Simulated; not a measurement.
## Run report: Cu, single-point calculation

- system: Cu (R-3m, 1 atom in the cell)
- method: DFT r2SCAN, scalar-relativistic, plane waves, PAW, no spin polarisation

The structure derives from an entry of the Crystallography Open Database. It belongs to a series of runs on one base structure; here: ratio of the length along [111] to the lengths across it x 0.6, volume and fractional coordinates fixed. Figures and captions count atoms from 1; the log counts them from 0 in places.

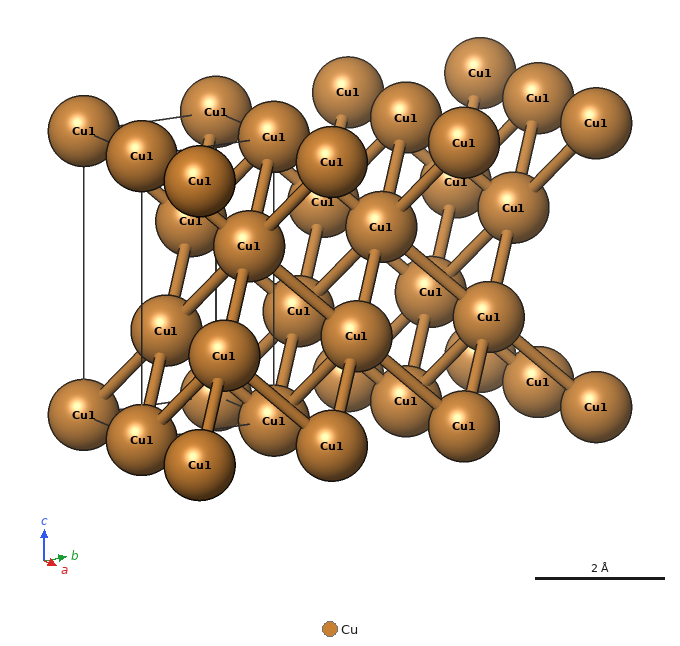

Figure 1. The structure (ball-and-stick view of the cell 3 times as large as that of the calculation, set on its symmetry axes, repeated 2 × 3 × 1, seen slightly off an axis; atoms are numbered from 1 in the order of the input). An atom can appear more than once, as a periodic image. Near neighbours in the periodic cell (some may lie outside the picture): Cu has 6 Cu at 2.29 Å.

Results in brief

```csv
quantity,value
outcome,converged
space group (tolerance 0.01 Å),R-3m (166)
electrons treated,19
free energy,−6630.7352 eV
Fermi energy,16.469 eV
gap on the k-point mesh,none (metallic)
pressure,15.50 GPa
largest force (length of the vector),under 0.001 eV/Å
hardware,"1 thread of Intel Xeon @ 2.50GHz (Skylake/Cascade Lake), 189 GiB of memory available, shared host"
wall time,80 s
peak memory,0.56 GiB
```

The cell is under a pressure of 15.5 GPa at this level, so it is not at its volume of zero pressure.

The input
```yaml
crystal:
  lattice:
    - [-0.5714741909, 1.571554025, 1.571554025]
    - [1.571554025, -0.5714741909, 1.571554025]
    - [1.571554025, 1.571554025, -0.5714741909]
  atoms:
    - { symbol: Cu, position: [0.0, 0.0, 0.0] }
basis:
  ecutwfc: 500
kpoints:
  mp_grid: { grid: [24, 24, 24] }
hamiltonian:
  xc: r2scan
scf:
  occupations: { method: gaussian, width: 0.15 }
output:
  forces: true
  stress: true
  eigenvalues: true
  write_density: true
  write_potential: true
  elf: true
  volumetric_format: npy
```

Run as:
```bash
dft run input.yaml --threads 1 --pin off --max-ram 2560MiB --backend cpu --events-out ev --progress --plain --runs-dir out
```

Log
```
Engine: dft, x86_64-unknown-linux-gnu
Pseudopotentials: kind: paw
Pseudopotential: Cu, paw, valence charge 19, recommended cutoff 500 eV (meta_gga), Cu.paw
Functional definition: r2SCAN
  parameter k0 = 0.174
  parameter k1 = 0.065
  parameter a1 = 4.9479
  exchange = r2scan_x(k0 = k0, k1 = k1, a1 = a1)
  correlation = r2scan_c
Crystal: 1 atoms, lattice volume = 11.810 Å³
Basis set: ecut = 500 eV, 293 PW (Γ), exchange–correlation on 72×72×72 points (64 copies of the dense FFT grid, shifted against one another)
Bands: 14, of which v1, the nominal top of the filled ones, is band 10 counted from 1 (9 counted from 0)
Symmetry: 12 space group operations
Space group: R-3m (ITA 166), of the structure as read, at distance tolerance 2.3e-5 Å
k-points: 1313 of 13824
Non-local potential: Cu, projectors of the file, l = 0: 3, l = 1: 2, l = 2: 3, l = 3: 1
PAW form: soft (Blöchl's): semilocal exchange-correlation on the pseudo side does not see the compensation charge
PAW frozen core: Cu, regenerated for the run's functional (the file was generated under x = pbe(κ = 0.804, μ = 0.2195149727645171), c = pbe(β = 0.06672455060314922))
PAW one-centre angular grid: Cu, 590 points (default); XC on 160 Gauss nodes
Initial density: superposition of atomic densities (neutral atoms: chi_scale 0, normalization atom), corrected by the library's trained network
Initial wavefunctions: pseudopotential atomic-orbital guess
Functional: x = r2scan, c = r2scan; τ floored in thin density (d = 2e-4 eV/Å³)
SCF iter   1: F=—  HF=-6630.755049 eV  |F-HF|=—  |Δ(HF+E_count)|=         —  Δρ=4.32e-2  dr2=1.22e-1  dr2_τ=1.14e-3  ethr=1.77e-3  ⟨swp⟩=5.0  Hψ=92155  notcnv=0
preconditioner: auto → none  [metal: Δε(μ)=0.010 eV  Ē_g=18.471 eV  σ=0.150 eV  W_gap=0.04  n_scr=6 (ndim 8)  ℏωp=35.8 eV  f_vac=0.000  D(μ)=0.23/eV (n_scr^D=0)  sad-step TF]
SCF iter   2: F=—  HF=-6630.742902 eV  |F-HF|=—  |Δ(HF+E_count)|=   1.21e-2  Δρ=9.94e-3  dr2=3.40e-3  dr2_τ=1.45e-3  ethr=6.43e-4  ⟨swp⟩=2.1  Hψ=40312  notcnv=0  defer=538
SCF iter   3: F=—  HF=-6630.736305 eV  |F-HF|=—  |Δ(HF+E_count)|=   6.60e-3  Δρ=6.78e-3  dr2=3.94e-3  dr2_τ=2.50e-5  ethr=1.79e-5  ⟨swp⟩=2.0  Hψ=35075  notcnv=0  defer=538
SCF iter   4: F=—  HF=-6630.735172 eV  |F-HF|=—  |Δ(HF+E_count)|=   1.13e-3  Δρ=1.07e-3  dr2=3.89e-5  dr2_τ=2.54e-6  ethr=1.79e-5  ⟨swp⟩=2.1  Hψ=24648  notcnv=0  defer=538
SCF iter   5: F=—  HF=-6630.735226 eV  |F-HF|=—  |Δ(HF+E_count)|=   5.37e-5  Δρ=2.57e-4  dr2=2.15e-6  dr2_τ=3.17e-8  ethr=2.05e-7  ⟨swp⟩=2.0  Hψ=30976  notcnv=0  defer=538
SCF iter   6: F=—  HF=-6630.735233 eV  |F-HF|=—  |Δ(HF+E_count)|=   7.39e-6  Δρ=4.91e-5  dr2=1.78e-7  dr2_τ=3.82e-9  ethr=1.13e-8  ⟨swp⟩=2.0  Hψ=30353  notcnv=0  defer=538
SCF iter   7: F=-6630.735233 eV  HF=-6630.735233 eV  |F-HF|=1.83e-8  |Δ(HF+E_count)|=   3.36e-7  Δρ=1.64e-5  dr2=2.54e-8  dr2_τ=1.19e-10  ethr=5.26e-10  ⟨swp⟩=9.5  Hψ=119335  notcnv=0
SCF 1 converged in 7 iterations: F = -6630.735233 eV  dr2 = 2.54e-8
  greatest PAW one-centre occupation: 1.000 electrons in one spin orbital (limit 2), on the Cu atom at site 0 (counted from 0), in its partial waves of l = 0
SCF converged after 7 iterations
Free energy (F): -6630.735233 eV
Harris-Foulkes:  -6630.735233 eV  (|F-HF|=1.83e-8)
Internal energy: -6630.732476 eV  (E = F + TS)
E sigma→0 (E₀):  -6630.733855 eV
Entropy (-TS):   -0.002757 eV (-2.757 meV/atom)
Fermi energy:    16.469262 eV
--- Per-component energies (eV) ---
  E_band       = -387.586553
  E_kinetic    = 301.355362
  E_local      = -4162.294135  (includes V_loc(G=0)·N_el)
  E_nonlocal   = 397.606473
  E_hartree    = 1843.042816
  E_xc         = -83.909192
  E_vxc        = -124.871837  (∫ρ·V_xc dr)
  E_paw        = -1679.960257  (= ΣΔE_a)
  E_vpaw       = -494.488004  (= ΣTr[D̂ρ^β])
  E_aug_tail   = 0.000139  (compensation charges beyond the density's cutoff)
  E_vtau       = 9.032842  (kinetic-family band-sum trace: ∫τ·v_τ [+ j·A + Jᵃ·Aᵃ] dr)
  E_ewald      = -3246.272573
  E_core_change = -0.301108  (= ΣΔE_core)
  E_smearing   = -0.002757  (= −TS)
  E_closure    = -0.000000  (closes the sum)
  Σ components = -6630.735233   (vs F -6630.735233, Δ=0.00e0)
--- Forces (eV/Å), atoms counted from 1 ---
  atom   1  Cu     0.00000000    -0.00000000    -0.00000000
  max |Σ_I F_I| component: 9.86e-32 eV/Å
--- Stress (GPa, compression-positive) ---
       15.501038       5.842204       5.842204
        5.842204      15.501038       5.842204
        5.842204       5.842204      15.501038
  P = ⅓ Tr σ = 15.5010 GPa (155.010 kbar)
--- Band table (eV; the first three rows and the last of 1313) ---
  k-point 0: bands = ["-99.9329", "-55.6640", "-55.6547", "-55.6547", "6.9649", "11.9334", "11.9334", "14.8547", "14.8547", "14.8934", "36.6433", "37.1877", "37.1877", "40.6735"]
  k-point 1: bands = ["-99.9326", "-55.6655", "-55.6563", "-55.6544", "7.0211", "11.9395", "11.9538", "14.8381", "14.8491", "14.8850", "36.0002", "36.9411", "37.2427", "40.7123"]
  k-point 2: bands = ["-99.9315", "-55.6731", "-55.6579", "-55.6537", "7.1887", "11.9575", "12.0141", "14.7898", "14.8167", "14.8766", "34.2485", "37.0688", "37.4041", "40.8312"]
  k-point 1312: bands = ["-99.8718", "-55.8702", "-55.7814", "-55.7814", "11.6814", "12.4403", "12.4403", "15.6759", "15.6759", "23.7512", "30.0021", "30.3988", "30.3988", "32.2836"]
```

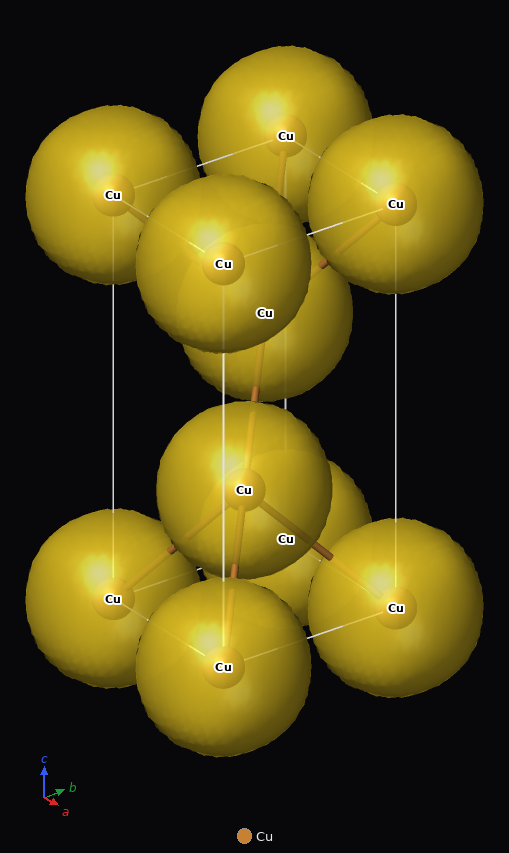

Figure 2. Isosurface of the valence pseudo-density at 0.5 e/Å³ (yellow), seen slightly off an axis. Sticks mark near contacts. The outline is the cell set on symmetry axes. At this value the density breaks into separate islands; it holds about 90 % of the electrons treated as valence (semicore included). It is pinched off along the Cu–Cu (2.29 Å) contacts. On the grid the lowest density along these lines, outside the cores, is 0.37 e/Å³ (Cu–Cu, 2.29 Å). In a PAW calculation such maps are meaningful between the atoms, not at the nuclei.

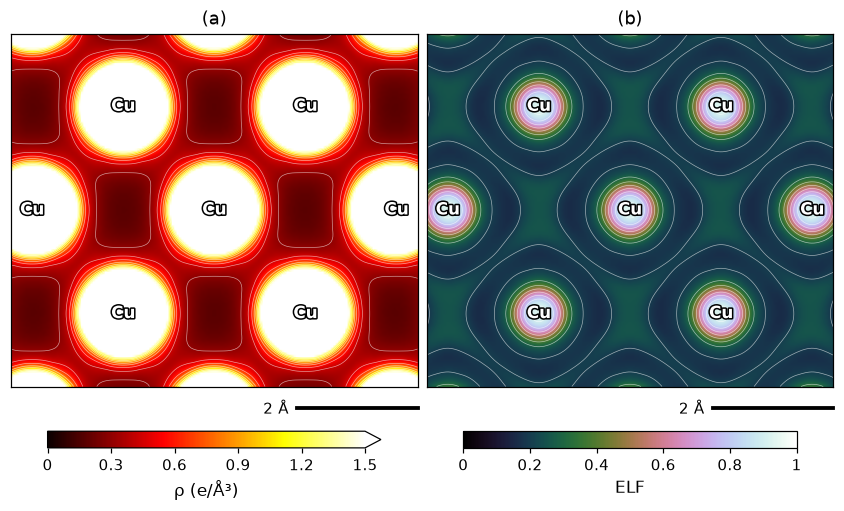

Figure 3. (a) valence electron density; (b) electron localisation function on the (011̄) plane of the conventional cell. Atoms in the plane: Cu. Cu–Cu (2.29 Å): ρ at the midpoint is about 0.37 e/Å³; the ELF is about 0.20 at the midpoint (no localised pair between them). Away from the nuclei the density in this plane falls to 0.18 e/Å³ at its lowest. The strong features right at Cu lie inside the PAW spheres (semicore, d or f shells) and say nothing about bonding.
